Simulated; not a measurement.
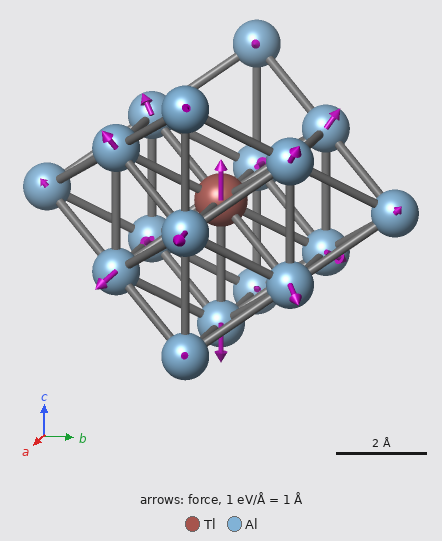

Starting geometry of a defect cell of composition Al25Tl with the computed forces as purple arrows. The picture is a ball-and-stick view of the atoms within 4.2 Å of the atom that moves most (axes of the conventional cell (2 times the calculation's cell) (origin shifted)), seen slightly off an axis. Lengths and directions refer to the drawn axes.

Case: Tl on a Al site beside a Al vacancy, charge +0, atoms relaxed.

Method: DFT PBE, scalar-relativistic, plane waves, PAW.

Input file:
```yaml
crystal:
  lattice:
    - [0.0, 6.0624313821, -6.0624313821]
    - [-6.0624313821, 0.0, -6.0624313821]
    - [-6.0624313821, 6.0624313821, 0.0]
  atoms:
    - { symbol: Tl, position: [0.6666666667, 0.6666666667, 0.0] }
    - { symbol: Al, position: [0.6666666667, 0.3333333333, 0.0] }
    - { symbol: Al, position: [0.0, 0.6666666667, 0.0] }
    - { symbol: Al, position: [0.3333333333, 0.3333333333, 0.0] }
    - { symbol: Al, position: [0.6666666667, 0.0, 0.0] }
    - { symbol: Al, position: [0.0, 0.3333333333, 0.0] }
    - { symbol: Al, position: [0.3333333333, 0.0, 0.0] }
    - { symbol: Al, position: [0.0, 0.0, 0.0] }
    - { symbol: Al, position: [0.6666666667, 0.6666666667, 0.3333333333] }
    - { symbol: Al, position: [0.3333333333, 0.6666666667, 0.3333333333] }
    - { symbol: Al, position: [0.6666666667, 0.3333333333, 0.3333333333] }
    - { symbol: Al, position: [0.0, 0.6666666667, 0.3333333333] }
    - { symbol: Al, position: [0.3333333333, 0.3333333333, 0.3333333333] }
    - { symbol: Al, position: [0.6666666667, 0.0, 0.3333333333] }
    - { symbol: Al, position: [0.0, 0.3333333333, 0.3333333333] }
    - { symbol: Al, position: [0.3333333333, 0.0, 0.3333333333] }
    - { symbol: Al, position: [0.0, 0.0, 0.3333333333] }
    - { symbol: Al, position: [0.6666666667, 0.6666666667, 0.6666666667] }
    - { symbol: Al, position: [0.3333333333, 0.6666666667, 0.6666666667] }
    - { symbol: Al, position: [0.6666666667, 0.3333333333, 0.6666666667] }
    - { symbol: Al, position: [0.0, 0.6666666667, 0.6666666667] }
    - { symbol: Al, position: [0.3333333333, 0.3333333333, 0.6666666667] }
    - { symbol: Al, position: [0.6666666667, 0.0, 0.6666666667] }
    - { symbol: Al, position: [0.0, 0.3333333333, 0.6666666667] }
    - { symbol: Al, position: [0.3333333333, 0.0, 0.6666666667] }
    - { symbol: Al, position: [0.0, 0.0, 0.6666666667] }
basis:
  ecutwfc: 420
  xc_grid: 2
kpoints:
  mp_grid: { grid: [3, 3, 3], shift: [0.0, 0.0, 0.0] }
hamiltonian:
  xc: pbe
scf:
  occupations: { method: gaussian, width: 0.1 }
output:
  forces: true
  stress: false
  eigenvalues: true
  write_density: true
  write_potential: true
  elf: true
  volumetric_format: npy
relax:
  adjacent_minimum: "off"
  f_tol: 0.02
  max_steps: 60
```

Launched with:
```bash
dft run input.yaml --threads 4 --pin off --max-ram 8192MiB --backend cpu --events-out ev --progress --plain --runs-dir out
```

What follows when this structure is relaxed?

Answer. It isn't relaxed: the largest force vector, on Tl1, is 0.95 eV/Å. The final displacements follow the starting forces only in part (cosine between the two patterns 0.46). After 7 accepted moves (8 points after the start) the energy has fallen by 0.506 eV per cell of the calculation. The largest force component goes from 0.67 to 0.0034 eV/Å. The line search rejected the trial step at point 6 of the run, counted from 0. The atom that moves furthest is Tl1 (0.82 Å along +c). By element the largest moves are Tl 0.82 Å, Al 0.24 Å. The cell stays as it was. Some distances before and after: Tl1–Al3 2.858 → 3.755 Å, Tl1–Al21 2.858 → 3.259 Å, Al2–Al18 2.858 → 3.121 Å, Tl1–Al11 2.858 → 3.028 Å.

A run of the PBE relaxation behind this (26 atoms in its input) took 31 s on 4 threads of Intel Xeon 6975P-C (Granite Rapids), with a peak memory of 1.1 GiB. The host was shared, and the program was a development build.
